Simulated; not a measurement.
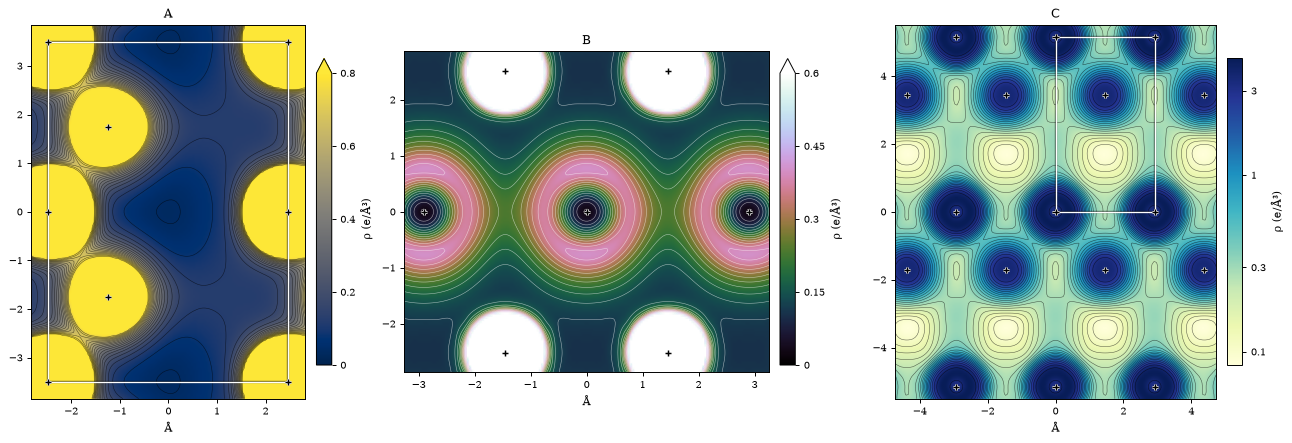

The valence electron density of 3 systems, each on a plane through atoms (crosses mark nuclei in the plane).

All numbers below come from an electronic-structure code, Kohn-Sham DFT of a periodic cell, HSE06, built-in PAW.

System 1: HfN, the (011) plane of the conventional cell. Space group F-43m; a cell that goes back to a database of computed crystals (as listed there, or changed since), not necessarily the ambient phase; computed pressure about −6 GPa in this cell.

```
Hf N
1.0
     4.94216    0.00000    0.00000
     0.00000    0.00000   -4.94216
     0.00000    4.94216    0.00000
Hf N
4 4
Cartesian
  2.4711 0.0000 -2.4711
  0.0000 2.4711 -2.4711
  0.0000 0.0000 0.0000
  2.4711 2.4711 0.0000
  1.2355 1.2355 -3.7066
  3.7066 3.7066 -3.7066
  3.7066 1.2355 -1.2355
  1.2355 3.7066 -1.2355
```

System 2: TaN, the (110) plane of the conventional cell. Space group P-6m2; computed pressure about −16 GPa in this cell.

```
CELL_PARAMETERS angstrom
2.97666 0.00000 0.00000
-1.48833 2.57787 0.00000
0.00000 0.00000 2.92094
ATOMIC_POSITIONS crystal
Ta 0.00000 0.00000 0.50000
N 0.66667 0.33333 0.00000
```

System 3: MgSi, the (011) plane of the conventional cell. Space group P4/mmm; a cell that goes back to a database of computed crystals (as listed there, or changed since), not necessarily the ambient phase.

```cif
data_structure
_symmetry_space_group_name_H-M 'P 1'
_symmetry_Int_Tables_number 1
_cell_length_a 2.9084
_cell_length_b 2.9084
_cell_length_c 4.1034
_cell_angle_alpha 90.000
_cell_angle_beta 90.000
_cell_angle_gamma 90.000
_cell_volume 34.71
loop_
_atom_site_label
_atom_site_type_symbol
_atom_site_fract_x
_atom_site_fract_y
_atom_site_fract_z
_atom_site_occupancy
Si1 Si 0.50000 0.50000 0.50000 1
Mg1 Mg 0.00000 0.00000 0.00000 1
```

Which map belongs to which system?

Answer. Panel A is system 1, HfN: the plane holds Hf and N. Hf–N (2.14 Å): ρ is about 0.72 e/Å³ halfway. Panel B is system 3, MgSi: the plane holds Si and Mg. Mg–Si (2.90 Å): the density is about 0.18 e/Å³ at the midpoint, with its minimum of 0.13 e/Å³ about 1.1 Å from Mg. Panel C is system 2, TaN: the plane holds Ta and N. Ta–N (2.26 Å): ρ at the midpoint is about 0.51 e/Å³.

Wall times with 2 atoms in the input: HSE06 single point (2 runs), 8.5 to 16 s each; HSE06 band structure, 16 s. They ran on one NVIDIA H100 GPU, with 2 threads of AMD EPYC 7R13 (Zen 3). This isn't a like-for-like benchmark. The hosts were shared, so the times are rough. The program was a development build.
